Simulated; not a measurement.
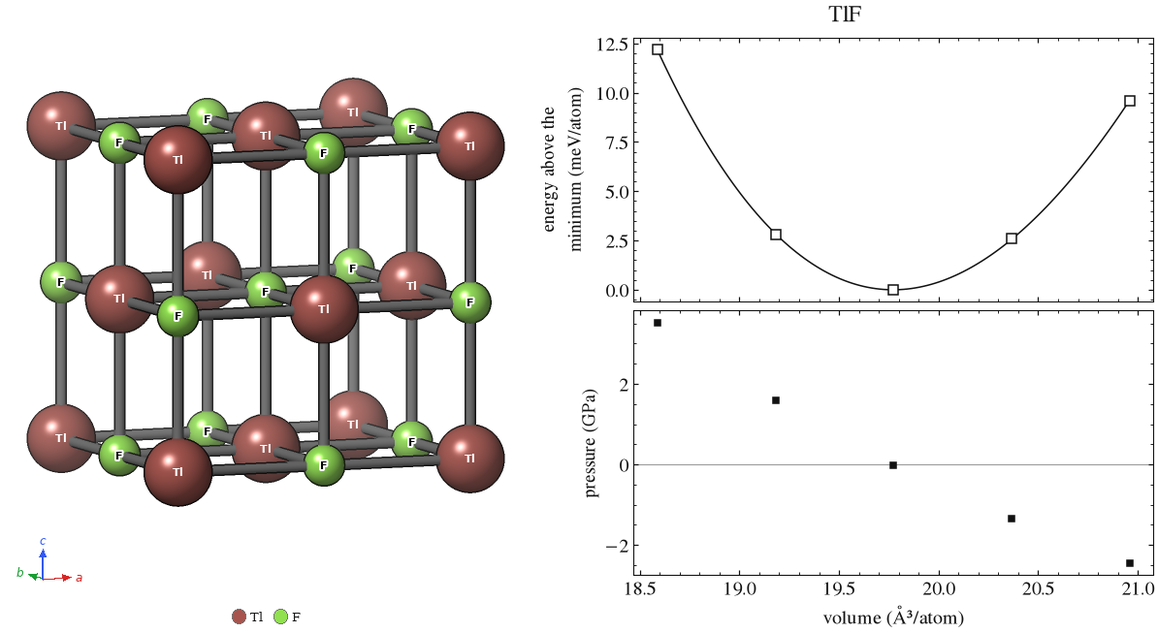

The plot gives the computed energy above the minimum and pressure against volume for TlF, space group Fm-3m (No. 225). The conventional cell is drawn beside the plot.

Cell as given: a = 3.826 Å, b = 3.824 Å, c = 3.823 Å, α = 60.03°, β = 59.99°, γ = 59.97°; 2 atoms.

Computed with an electronic-structure code: third-order Birch-Murnaghan fit to density functional energies at scaled volumes of the given relaxed cell, shape and atoms relaxed at each volume (as far as symmetry leaves them free); energies count from the fitted minimum; plane waves with PAW datasets, Γ-centred k mesh. Level: LDA, no spin polarisation.

```csv
setting,value
wave cutoff,420 eV
k mesh,10×10×10
occupations,Gaussian
smearing width,0.02 eV
```

### How stiff is the solid, and where is its volume at rest?

A third-order Birch–Murnaghan fit gives V0 = 19.77 Å³/atom, B0 = 48.6 GPa and B′ = 5.1.

### What does the pressure do across the range?

It falls from 3.52 GPa at volume 18.588 Å³/atom to −2.45 GPa at 20.960 Å³/atom, and changes sign near 19.77 Å³/atom.

Wall times with 2 atoms in the input, where recorded: LDA fixed-volume relaxation (4 runs), 12 to 13 s each; LDA cell relaxation, 13 s. They ran on one thread of Arm Neoverse V1. Each time covers all that its run computed. The hosts were shared, so the times are rough. The program was a development build.
